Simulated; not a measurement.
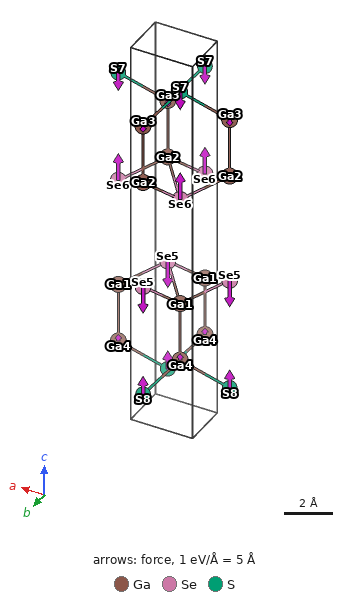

Starting geometry of solid Ga₂SeS (built on the database structure type) with the computed forces as purple arrows. The picture is a ball-and-stick view of the cell of the calculation, seen from a free direction.

Theory: DFT, PBEsol, plane waves, PAW.

Input
```yaml
crystal:
  lattice:
    - [3.7271946827, 0.0, 0.0]
    - [-1.8635973413, 3.22784528, 0.0]
    - [0.0, 0.0, 16.2734940003]
  atoms:
    - { symbol: Ga, position: [0.33333333, 0.66666667, 0.322737] }
    - { symbol: Ga, position: [0.66666667, 0.33333333, 0.677263] }
    - { symbol: Ga, position: [0.66666667, 0.33333333, 0.829226] }
    - { symbol: Ga, position: [0.33333333, 0.66666667, 0.170774] }
    - { symbol: Se, position: [0.66666667, 0.33333333, 0.39698] }
    - { symbol: Se, position: [0.33333333, 0.66666667, 0.60302] }
    - { symbol: S, position: [0.33333333, 0.66666667, 0.892642] }
    - { symbol: S, position: [0.66666667, 0.33333333, 0.107358] }
kpoints:
  mp_grid: { grid: [6, 6, 2] }
hamiltonian:
  xc: pbesol
scf:
  occupations: { method: fermi_dirac, width: 0.03 }
relax:
  f_tol: 0.01
  cell: {}
  max_steps: 120
```

Command:
```bash
dft run input.yaml --threads 4 --pin off --max-ram 4608MiB --backend cpu --events-out ev --progress --plain --runs-dir out
```

Question: What follows when this structure is relaxed?

Answer: It isn't relaxed: the largest force vector, on Se atoms, is 0.24 eV/Å. The final displacements have little in common with the starting forces (cosine between the two patterns 0.08). The largest moves relative to the cell, 0.062 Å, are those of Ga1 and Ga2. Ga1 goes along −c. Largest moves by element: Ga 0.062 Å, Se 0.052 Å, S 0.050 Å. The volume changes by −4.0 %, with a = b 3.727 → 3.661 Å (−1.8 %), c 16.273 → 16.193 Å (−0.5 %). Near-neighbour distances that change, for instance: Ga1–Ga4 2.473 → 2.434 Å, Ga1–Se5 2.468 → 2.436 Å, Ga3–S7 2.387 → 2.356 Å. The space group stays P-3m1 (No. 164). Over 3 accepted moves (4 points after the start) the energy falls by 8.3 meV per atom. The largest force component goes from 0.24 to 0.0022 eV/Å. Pressure: −2.32 GPa at the start and 0.00 GPa at the end. The SCF was repeated once at an unchanged geometry on a basis and grid sized afresh for the cell, which shifted the energy by 0.2 meV per atom at most.

The PBEsol relaxation behind this (8 atoms in its input) needed 3.9 s (wall time) on 4 threads of AMD EPYC 9B45 (Zen 5), with a peak memory of 0.72 GiB. The host was shared, and the program was a development build.
